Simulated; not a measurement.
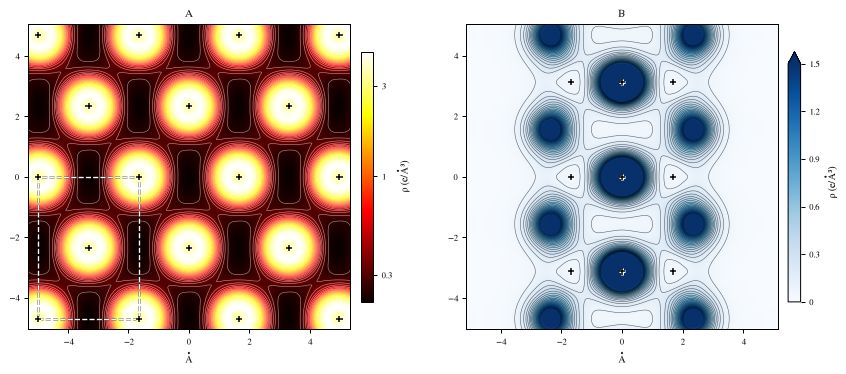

The valence electron density of 2 systems, each on a plane through atoms (crosses mark nuclei in the plane).

These are results of Kohn-Sham DFT of a periodic cell, PBE, built-in PAW, not measurements.

System 1: Al₂O₃, the (100) plane of the conventional cell. Space group Pnnm; a cell that goes back to a database of computed crystals (as listed there, or changed since), not necessarily the ambient phase.

```
CELL_PARAMETERS angstrom
4.61378 0.00000 0.00000
0.00000 9.56328 0.00000
0.00000 0.00000 3.11986
ATOMIC_POSITIONS crystal
Al 0.98298 0.82457 0.00000
Al 0.01702 0.17543 0.00000
Al 0.48298 0.67543 0.50000
Al 0.51702 0.32457 0.50000
O 0.50000 0.50000 0.50000
O 0.12364 0.75305 0.50000
O 0.37636 0.25305 0.00000
O 0.62364 0.74695 0.00000
O 0.00000 0.00000 0.00000
O 0.87636 0.24695 0.50000
```

System 2: Ta, the (011̄) plane of the conventional cell. Space group Im-3m.

```
Ta
1.0
     3.32443    0.00000    0.00000
     0.00000    3.32443    0.00000
     0.00000    0.00000    3.32443
Ta
2
Direct
  0.00000 0.00000 0.00000
  0.50000 0.50000 0.50000
```

> Match each panel to its system.

Panel A is system 2, Ta: the plane holds Ta. Ta–Ta (2.88 Å): the density is about 0.3 e/Å³ at the midpoint. Panel B is system 1, Al₂O₃: the plane holds Al and O. Al–O (1.68 Å): the density is about 0.9 e/Å³ at the midpoint.

Timing: of two timed runs behind this (PBE single point), the shorter took 0.5 s of wall time and the longer 7.6 s, on 2 to 4 threads of Arm Neoverse V2. Launch command of the longer: `dft run input.yaml --threads 4 --pin off --max-ram 11264MiB --backend cpu --events-out ev --progress --plain --runs-dir out`. The hosts were shared, so the times are rough. The program was a development build.
